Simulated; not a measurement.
**Geometry relaxation of HgTe (part 4 of 4)**

HgTe (14 atoms in the cell); DFT PBE, scalar-relativistic, plane waves, PAW, spin-polarised; cutoff 420 eV, 1×1×5 k-mesh, Gaussian smearing of 0.05 eV, collinear spins. The structure derives from an entry of the Crystallography Open Database. It belongs to a series of runs on one base structure; here: wire along [1 1 1], 14 atoms a period.

Geometry of the input (Å; fractional positions):
```
14.4000  0.0000  0.0000
0.0000  14.0000  0.0000
0.0000  0.0000  11.5230
Hg 0.5000  0.5000  0.0000
Te 0.5943  0.6680  0.0833
Te 0.4057  0.3320  0.4167
Hg 0.3114  0.5000  0.3333
Hg 0.6886  0.5000  0.6667
Te 0.5943  0.3320  0.0833
Te 0.4057  0.6680  0.4167
Hg 0.5943  0.3320  0.3333
Hg 0.4057  0.6680  0.6667
Te 0.3114  0.5000  0.0833
Te 0.6886  0.5000  0.4167
Hg 0.5943  0.6680  0.3333
Hg 0.4057  0.3320  0.6667
Te 0.5000  0.5000  0.7500
```

**Output, continued**
```
  k-point 2 ↓: bands = ["-117.7928", "-117.7880", "-117.7880", "-116.7881", "-116.7873", "-116.7873", "-116.2855", "-66.3236", "-66.3184", "-66.3172", "-66.2037", "-66.1987", "-66.1974", "-66.1939", "-66.1903", "-66.1888", "-65.2709", "-65.2700", "-65.2700", "-65.2526", "-65.2516", "-65.2513", "-65.2038", "-65.2030", "-65.2028", "-64.8246", "-64.6963", "-64.6950", "-39.9746", "-39.9642", "-39.9640", "-39.9261", "-39.9261", "-39.0870", "-39.0842", "-39.0842", "-39.0367", "-39.0341", "-39.0340", "-39.0267", "-39.0244", "-39.0244", "-38.8935", "-38.8917", "-38.8916", "-38.8911", "-38.8893", "-38.8893", "-37.7254", "-37.7230", "-37.7229", "-37.7074", "-37.7048", "-37.7048", "-37.5334", "-37.5314", "-37.5314", "-37.4455", "-37.4428", "-37.4427", "-37.4131", "-37.4106", "-37.4105", "-14.5476", "-13.4545", "-13.4325", "-13.4309", "-12.1474", "-11.9903", "-11.9886", "-10.1543", "-10.0803", "-10.0790", "-9.8854", "-9.8849", "-9.8388", "-9.6447", "-9.6431", "-9.6398", "-9.6134", "-9.5672", "-9.5659", "-9.3960", "-9.3934", "-9.2411", "-8.8908", "-8.8258", "-8.8093", "-8.8091", "-8.8078", "-8.7974", "-8.7740", "-8.7727", "-8.7662", "-8.7658", "-8.6962", "-8.6960", "-8.5753", "-8.5746", "-8.4716", "-8.3468", "-8.1784", "-8.1773", "-8.0775", "-8.0766", "-7.5869", "-6.7207", "-6.5444", "-6.5425", "-6.0873", "-6.0858", "-5.6581", "-4.8302", "-4.8289", "-4.3863", "-3.8401", "-3.8393", "-3.8259", "-3.6751", "-3.3366", "-3.3362", "-2.9151", "-2.9101", "-1.9682", "-1.9646", "-1.9277", "-1.2267", "-1.2216", "-1.1645", "-0.7977", "-0.4935", "-0.4861", "-0.1353", "0.1377", "0.1392", "0.1416", "0.5217", "1.7534", "1.7692", "2.0560", "2.0865", "2.1128", "2.1759", "2.4870", "2.6908", "2.7878", "2.8520", "2.9544", "3.0356", "3.0906", "3.1304", "3.3666", "3.3785", "3.5281"]
--- Relaxed structure (11 steps of the walk, 11 accepted, 1 SCFs on fresh bases) ---
  F+E_penalty+E_count = -145552.06525309 eV   max|allowed force component| = 1.536e-2 eV/Å   (the final SCF, on the basis selected at the relaxed cell)
  cell:  # Å, volume = 2344.0974 Å³
    - [14.4, 0.0, -4.339820813811105e-114]
    - [0.0, 14.0, 0.0]
    - [-3.472765186237487e-114, 0.0, 11.627467207099246]
  atoms:
    - { symbol: Hg, position: [0.49877295213032324, 0.5000000000000001, 0.07813442755639505] }
    - { symbol: Te, position: [0.5979753432603403, 0.6757959868955584, 0.08904469464920928] }
    - { symbol: Te, position: [0.3975571915790815, 0.3171069001235281, 0.42175392867345324] }
    - { symbol: Hg, position: [0.3479099175763994, 0.5000000000000001, 0.3148561738391821] }
    - { symbol: Hg, position: [0.6356798836079449, 0.5000000000000001, 0.630937985584894] }
    - { symbol: Te, position: [0.5979753432603403, 0.3242040131044416, 0.08904469464920928] }
    - { symbol: Te, position: [0.3975571915790815, 0.6828930998764717, 0.42175392867345324] }
    - { symbol: Hg, position: [0.5757950836057917, 0.36477827009187225, 0.3135857163295967] }
    - { symbol: Hg, position: [0.4333491002491665, 0.6201685327687688, 0.6318396480792715] }
    - { symbol: Te, position: [0.3013834424294048, 0.5000000000000001, 0.09073317489767331] }
    - { symbol: Te, position: [0.7055391337584861, 0.5000000000000001, 0.42049322979184006] }
    - { symbol: Hg, position: [0.5757950836057917, 0.6352217299081279, 0.3135857163295967] }
    - { symbol: Hg, position: [0.4333491002491665, 0.3798314672312312, 0.6318396480792715] }
    - { symbol: Te, position: [0.501361233108683, 0.5000000000000001, 0.8023970328669529] }
--- Löwdin populations: 14 sites ---
  site symbol       q [e]    m [muB]
     0     Hg     19.1556    -0.0000
     1     Te     16.6787    -0.0000
     2     Te     16.5603     0.0000
     3     Hg     19.1649     0.0000
     4     Hg     19.2544    -0.0000
     5     Te     16.6787    -0.0000
     6     Te     16.5603     0.0000
     7     Hg     19.1653     0.0000
     8     Hg     19.2558    -0.0000
     9     Te     16.6781    -0.0000
    10     Te     16.5599     0.0000
    11     Hg     19.1653     0.0000
    12     Hg     19.2558    -0.0000
    13     Te     16.4215    -0.0000
  spilling = 0.005736 (of n_electrons = 252.000000)
```

**Trajectory as extended XYZ (Å, eV, eV/Å), 12 frames, from step=1 to step=12**
```
14
Lattice="14.4000 0.0000 0.0000 0.0000 14.0000 0.0000 0.0000 0.0000 11.5230" Properties=species:S:1:pos:R:3:forces:R:3 step=1 energy=-145548.70730 pressure_GPa=-0.22
Hg    7.2000    7.0000    0.0000   -0.0029   0.0000   0.6398
Te    8.5580    9.3521    0.9603    0.1243   0.2118   0.3998
Te    5.8420    4.6479    4.8013   -0.3906  -0.6817   0.2997
Hg    4.4840    7.0000    3.8410    0.9168   0.0000  -0.7221
Hg    9.9160    7.0000    7.6820   -0.1925   0.0000  -0.5204
Te    8.5580    4.6479    0.9603    0.1243  -0.2118   0.3998
Te    5.8420    9.3521    4.8013   -0.3906   0.6817   0.2997
Hg    8.5580    4.6479    3.8410   -0.4611   0.7940  -0.7220
Hg    5.8420    9.3521    7.6820    0.0959  -0.1669  -0.5227
Te    4.4840    7.0000    0.9603   -0.2445   0.0000   0.3985
Te    9.9160    7.0000    4.8013    0.7862   0.0000   0.2989
Hg    8.5580    9.3521    3.8410   -0.4611  -0.7940  -0.7220
Hg    5.8420    4.6479    7.6820    0.0959   0.1669  -0.5227
Te    7.2000    7.0000    8.6423    0.0001   0.0000   0.9956
14
Lattice="14.4000 0.0000 0.0000 0.0000 14.0000 0.0000 0.0000 0.0000 11.4711" Properties=species:S:1:pos:R:3:forces:R:3 step=2 energy=-145549.94546 pressure_GPa=-0.23
Hg    7.1997    7.0000    0.1367   -0.0019   0.0000   0.7213
Te    8.5784    9.3868    0.9737    0.0512   0.0852   0.1879
Te    5.7698    4.5224    4.7845   -0.2047  -0.3552   0.1156
Hg    4.6643    7.0000    3.7502    0.7759   0.0000  -0.3450
Hg    9.8708    7.0000    7.6005   -0.4028   0.0000  -0.3521
Te    8.5784    4.6132    0.9737    0.0512  -0.0852   0.1879
Te    5.7698    9.4776    4.7845   -0.2047   0.3552   0.1156
Hg    8.4676    4.8040    3.7502   -0.3891   0.6720  -0.3445
Hg    5.8645    9.3129    7.6002    0.2015  -0.3491  -0.3526
Te    4.4437    7.0000    0.9735   -0.0992   0.0000   0.1879
Te   10.0608    7.0000    4.7845    0.4102   0.0000   0.1159
Hg    8.4676    9.1960    3.7502   -0.3891  -0.6720  -0.3445
Hg    5.8645    4.6871    7.6002    0.2015   0.3491  -0.3526
Te    7.2000    7.0000    8.7606    0.0001   0.0000   0.4591
14
Lattice="14.4000 0.0000 0.0000 0.0000 14.0000 0.0000 0.0000 0.0000 11.4316" Properties=species:S:1:pos:R:3:forces:R:3 step=3 energy=-145550.77493 pressure_GPa=-0.15
Hg    7.1994    7.0000    0.3012   -0.0009   0.0000   0.6422
Te    8.5889    9.4041    0.9956    0.0293   0.0477  -0.0284
Te    5.7296    4.4528    4.7633   -0.0890  -0.1540   0.0278
Hg    4.8496    7.0000    3.6871    0.4764   0.0000  -0.0396
Hg    9.7613    7.0000    7.5071   -0.4690   0.0000  -0.2353
Te    8.5889    4.5959    0.9956    0.0293  -0.0477  -0.0284
Te    5.7296    9.5472    4.7633   -0.0890   0.1540   0.0278
Hg    8.3747    4.9646    3.6872   -0.2386   0.4128  -0.0390
Hg    5.9194    9.2180    7.5068    0.2348  -0.4064  -0.2344
Te    4.4233    7.0000    0.9955   -0.0567   0.0000  -0.0284
Te   10.1412    7.0000    4.7634    0.1771   0.0000   0.0283
Hg    8.3747    9.0354    3.6872   -0.2386  -0.4128  -0.0390
Hg    5.9194    4.7820    7.5068    0.2348   0.4064  -0.2344
Te    7.2000    7.0000    8.8561    0.0000   0.0000   0.1808
14
Lattice="14.4000 0.0000 0.0000 0.0000 14.0000 0.0000 0.0000 0.0000 11.4152" Properties=species:S:1:pos:R:3:forces:R:3 step=4 energy=-145551.34030 pressure_GPa=-0.11
Hg    7.1991    7.0000    0.4932   -0.0003   0.0000   0.5336
Te    8.6012    9.4242    1.0035    0.0086   0.0127  -0.0119
Te    5.7079    4.4155    4.7446   -0.0323  -0.0553   0.1165
Hg    4.9840    7.0000    3.6595    0.1722   0.0000  -0.0582
Hg    9.5981    7.0000    7.4159   -0.4503   0.0000  -0.2510
Te    8.6012    4.5758    1.0035    0.0086  -0.0127  -0.0119
Te    5.7079    9.5845    4.7446   -0.0323   0.0553   0.1165
Hg    8.3074    5.0811    3.6598   -0.0863   0.1494  -0.0578
Hg    6.0011    9.0766    7.4158    0.2253  -0.3898  -0.2504
Te    4.3994    7.0000    1.0033   -0.0162   0.0000  -0.0118
Te   10.1842    7.0000    4.7446    0.0636   0.0000   0.1165
Hg    8.3074    8.9189    3.6598   -0.0863  -0.1494  -0.0578
Hg    6.0011    4.9234    7.4158    0.2253   0.3898  -0.2504
Te    7.2000    7.0000    8.9660    0.0003   0.0000   0.0779
14
Lattice="14.4000 0.0000 0.0000 0.0000 14.0000 0.0000 0.0000 0.0000 11.4316" Properties=species:S:1:pos:R:3:forces:R:3 step=5 energy=-145551.71522 pressure_GPa=-0.09
Hg    7.1990    7.0000    0.6200    0.0024   0.0000   0.5522
Te    8.6112    9.4407    1.0242    0.0073   0.0134   0.0152
Te    5.6971    4.3969    4.7534   -0.0036  -0.0051   0.1909
Hg    5.0117    7.0000    3.6641    0.0619   0.0000  -0.1677
Hg    9.4228    7.0000    7.3310   -0.4033   0.0000  -0.2010
Te    8.6112    4.5593    1.0242    0.0073  -0.0134   0.0152
Te    5.6971    9.6031    4.7534   -0.0036   0.0051   0.1909
Hg    8.2933    5.1052    3.6644   -0.0303   0.0537  -0.1694
Hg    6.0888    8.9249    7.3310    0.2017  -0.3497  -0.2002
Te    4.3800    7.0000    1.0240   -0.0173   0.0000   0.0152
Te   10.2056    7.0000    4.7533    0.0056   0.0000   0.1915
Hg    8.2933    8.8948    3.6644   -0.0303  -0.0537  -0.1694
Hg    6.0888    5.0751    7.3310    0.2017   0.3497  -0.2002
Te    7.2001    7.0000    9.0778    0.0005   0.0000  -0.0632
14
Lattice="14.4000 0.0000 0.0000 0.0000 14.0000 0.0000 0.0000 0.0000 11.4456" Properties=species:S:1:pos:R:3:forces:R:3 step=6 energy=-145552.01090 pressure_GPa=-0.02
Hg    7.1993    7.0000    0.7995    0.0019   0.0000   0.2410
Te    8.6247    9.4644    1.0170   -0.0152  -0.0245  -0.0389
Te    5.6996    4.4014    4.7951    0.0149   0.0271   0.0323
Hg    5.0333    7.0000    3.6240   -0.0205   0.0000  -0.0304
Hg    9.2422    7.0000    7.2672   -0.2292   0.0000   0.0179
Te    8.6247    4.5356    1.0170   -0.0152   0.0245  -0.0389
Te    5.6996    9.5986    4.7951    0.0149  -0.0271   0.0323
Hg    8.2824    5.1239    3.6238    0.0111  -0.0180  -0.0316
Hg    6.1791    8.7682    7.2674    0.1144  -0.1983   0.0168
Te    4.3528    7.0000    1.0171    0.0276   0.0000  -0.0384
Te   10.2003    7.0000    4.7950   -0.0306   0.0000   0.0308
Hg    8.2824    8.8761    3.6238    0.0111   0.0180  -0.0316
Hg    6.1791    5.2318    7.2674    0.1144   0.1983   0.0168
Te    7.2003    7.0000    9.1798    0.0002   0.0000  -0.1781
14
Lattice="14.4000 0.0000 0.0000 0.0000 14.0000 0.0000 0.0000 0.0000 11.4780" Properties=species:S:1:pos:R:3:forces:R:3 step=7 energy=-145552.04585 pressure_GPa=0.05
Hg    7.1997    7.0000    0.9091    0.0002   0.0000  -0.0013
Te    8.6261    9.4689    1.0001   -0.0123  -0.0203  -0.0289
Te    5.7140    4.4263    4.8419    0.0172   0.0305  -0.0352
Hg    5.0385    7.0000    3.5993   -0.0571   0.0000   0.0432
Hg    9.1030    7.0000    7.2566    0.1584   0.0000  -0.0021
Te    8.6261    4.5311    1.0001   -0.0123   0.0203  -0.0289
Te    5.7140    9.5737    4.8419    0.0172  -0.0305  -0.0352
Hg    8.2800    5.1279    3.5981    0.0291  -0.0491   0.0440
Hg    6.2489    8.6474    7.2570   -0.0791   0.1379  -0.0020
Te    4.3483    7.0000    1.0012    0.0235   0.0000  -0.0282
Te   10.1715    7.0000    4.8412   -0.0354   0.0000  -0.0358
Hg    8.2800    8.8721    3.5981    0.0291   0.0491   0.0440
Hg    6.2489    5.3526    7.2570   -0.0791  -0.1379  -0.0020
Te    7.2007    7.0000    9.2581    0.0004   0.0000   0.0682
14
Lattice="14.4000 0.0000 0.0000 0.0000 14.0000 0.0000 0.0000 0.0000 11.4946" Properties=species:S:1:pos:R:3:forces:R:3 step=8 energy=-145552.06022 pressure_GPa=0.02
Hg    7.1996    7.0000    0.9051    0.0003   0.0000  -0.0060
Te    8.6226    9.4630    1.0078    0.0019   0.0044  -0.0081
Te    5.7132    4.4249    4.8342    0.0016   0.0030  -0.0069
Hg    5.0272    7.0000    3.6154   -0.0359   0.0000   0.0047
Hg    9.1548    7.0000    7.2742   -0.0242   0.0000   0.0200
Te    8.6226    4.5370    1.0078    0.0019  -0.0044  -0.0081
Te    5.7132    9.5751    4.8342    0.0016  -0.0030  -0.0069
Hg    8.2857    5.1182    3.6143    0.0184  -0.0310   0.0045
Hg    6.2232    8.6924    7.2748    0.0123  -0.0212   0.0205
Te    4.3550    7.0000    1.0089   -0.0049   0.0000  -0.0080
Te   10.1731    7.0000    4.8332   -0.0038   0.0000  -0.0066
Hg    8.2857    8.8818    3.6143    0.0184   0.0310   0.0045
Hg    6.2232    5.3076    7.2748    0.0123   0.0212   0.0205
Te    7.2009    7.0000    9.2476    0.0002   0.0000  -0.0243
14
Lattice="14.4000 0.0000 0.0000 0.0000 14.0000 0.0000 0.0000 0.0000 11.5198" Properties=species:S:1:pos:R:3:forces:R:3 step=9 energy=-145552.06239 pressure_GPa=0.01
Hg    7.1994    7.0000    0.9066    0.0002   0.0000   0.0045
Te    8.6227    9.4641    1.0125   -0.0012  -0.0013   0.0075
Te    5.7155    4.4288    4.8441    0.0032   0.0058   0.0175
Hg    5.0158    7.0000    3.6250   -0.0157   0.0000  -0.0171
Hg    9.1498    7.0000    7.2873   -0.0035   0.0000  -0.0011
Te    8.6227    4.5359    1.0125   -0.0012   0.0013   0.0075
Te    5.7155    9.5712    4.8441    0.0032  -0.0058   0.0175
Hg    8.2914    5.1083    3.6236    0.0082  -0.0135  -0.0174
Hg    6.2260    8.6879    7.2881    0.0018  -0.0031  -0.0011
Te    4.3538    7.0000    1.0139    0.0013   0.0000   0.0075
Te   10.1686    7.0000    4.8429   -0.0067   0.0000   0.0173
Hg    8.2914    8.8917    3.6236    0.0082   0.0135  -0.0174
Hg    6.2260    5.3121    7.2881    0.0018   0.0031  -0.0011
Te    7.2012    7.0000    9.2668    0.0004   0.0000  -0.0242
14
Lattice="14.4000 0.0000 0.0000 0.0000 14.0000 0.0000 0.0000 0.0000 11.5750" Properties=species:S:1:pos:R:3:forces:R:3 step=10 energy=-145552.06332 pressure_GPa=-0.00
Hg    7.1883    7.0000    0.9042   -0.0108   0.0000   0.0050
Te    8.6181    9.4651    1.0263   -0.0149  -0.0228   0.0070
Te    5.7169    4.4278    4.8756    0.0108   0.0167   0.0004
Hg    5.0196    7.0000    3.6468   -0.0210   0.0000  -0.0036
Hg    9.1574    7.0000    7.3096   -0.0033   0.0000  -0.0075
Te    8.6181    4.5349    1.0263   -0.0149   0.0228   0.0070
Te    5.7169    9.5722    4.8756    0.0108  -0.0167   0.0004
Hg    8.2880    5.1144    3.6355    0.0103  -0.0192  -0.0070
Hg    6.2316    8.6892    7.3176    0.0054  -0.0064  -0.0057
Te    4.3388    7.0000    1.0421    0.0358   0.0000   0.0000
Te   10.1729    7.0000    4.8654   -0.0219   0.0000   0.0000
Hg    8.2880    8.8856    3.6355    0.0103   0.0192  -0.0070
Hg    6.2316    5.3108    7.3176    0.0054   0.0064  -0.0057
Te    7.2137    7.0000    9.2907   -0.0019   0.0000   0.0166
14
Lattice="14.4000 0.0000 0.0000 0.0000 14.0000 0.0000 0.0000 0.0000 11.6275" Properties=species:S:1:pos:R:3:forces:R:3 step=11 energy=-145552.06439 pressure_GPa=0.01
Hg    7.1823    7.0000    0.9085   -0.0060   0.0000   0.0057
Te    8.6108    9.4611    1.0354   -0.0011  -0.0011   0.0035
Te    5.7248    4.4395    4.9039   -0.0051  -0.0088  -0.0118
Hg    5.0099    7.0000    3.6610    0.0011   0.0000   0.0007
Hg    9.1538    7.0000    7.3362   -0.0025   0.0000   0.0076
Te    8.6108    4.5389    1.0354   -0.0011   0.0011   0.0035
Te    5.7248    9.5605    4.9039   -0.0051   0.0088  -0.0118
Hg    8.2914    5.1069    3.6462    0.0000   0.0008  -0.0008
Hg    6.2402    8.6824    7.3467    0.0028  -0.0044   0.0064
Te    4.3399    7.0000    1.0550    0.0040   0.0000   0.0015
Te   10.1598    7.0000    4.8893    0.0090   0.0000  -0.0153
Hg    8.2914    8.8931    3.6462    0.0000  -0.0008  -0.0008
Hg    6.2402    5.3176    7.3467    0.0028   0.0044   0.0064
Te    7.2196    7.0000    9.3298    0.0011   0.0000   0.0051
14
Lattice="14.4000 0.0000 0.0000 0.0000 14.0000 0.0000 0.0000 0.0000 11.6275" Properties=species:S:1:pos:R:3:forces:R:3 step=12 energy=-145552.06525 pressure_GPa=0.00
Hg    7.1823    7.0000    0.9085   -0.0060   0.0000   0.0058
Te    8.6108    9.4611    1.0354   -0.0011  -0.0011   0.0035
Te    5.7248    4.4395    4.9039   -0.0051  -0.0088  -0.0118
Hg    5.0099    7.0000    3.6610    0.0011   0.0000   0.0008
Hg    9.1538    7.0000    7.3362   -0.0025   0.0000   0.0076
Te    8.6108    4.5389    1.0354   -0.0011   0.0011   0.0035
Te    5.7248    9.5605    4.9039   -0.0051   0.0088  -0.0118
Hg    8.2914    5.1069    3.6462    0.0000   0.0008  -0.0008
Hg    6.2402    8.6824    7.3467    0.0028  -0.0044   0.0064
Te    4.3399    7.0000    1.0550    0.0040   0.0000   0.0015
Te   10.1598    7.0000    4.8893    0.0090   0.0000  -0.0154
Hg    8.2914    8.8931    3.6462    0.0000  -0.0008  -0.0008
Hg    6.2402    5.3176    7.3467    0.0028   0.0044   0.0064
Te    7.2196    7.0000    9.3298    0.0011   0.0000   0.0051
```

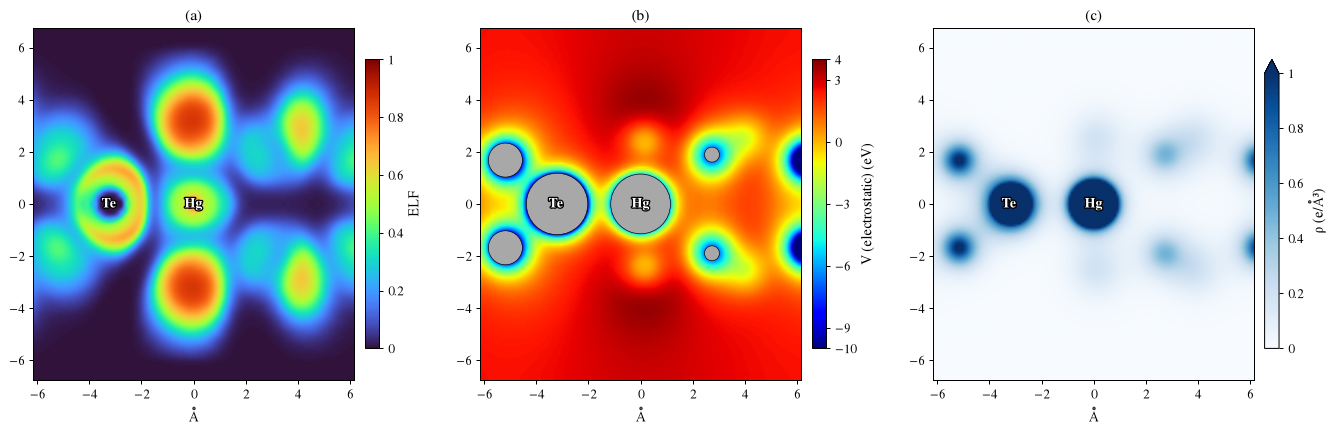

Fig. 1: (a) ELF; (b) electrostatic potential energy of an electron; (c) valence pseudo-density on the (100) plane of the calculation cell, a cut from vacuum to vacuum. Grey discs, where drawn, cover atomic cores. The section cuts through Hg and Te sites. The density dies away to nearly zero in the vacuum. The strong features right at Hg lie inside the PAW spheres (semicore, d or f shells) and say nothing about bonding. The fields are those of the smooth PAW valence density.

**Key numbers**

| quantity | value |
| --- | --- |
| outcome | converged |
| electrons treated | 252 |
| free energy | −145552.0653 eV |
| Fermi energy | −1.645 eV |
| gap on the k-point mesh | 0.55 eV |
| net moment of the cell | 0.00 μB |
| integrated absolute moment | 0.00 μB |
| final volume | 2344.10 Å³ |
| largest force (length of the vector) at the end | 0.018 eV/Å |
| wall time | 13 min (CPU time 49 min) |
| peak memory | 6.8 GiB |

**Notes**

Warnings of the run: starting moments were lost or changed; the exchange-correlation potential is rough where the density is thin. Spin–orbit coupling is left out, which matters for Hg.

Hardware used: 4 threads of Intel Xeon 6975P-C (Granite Rapids). The host was shared, and the program was a development build.
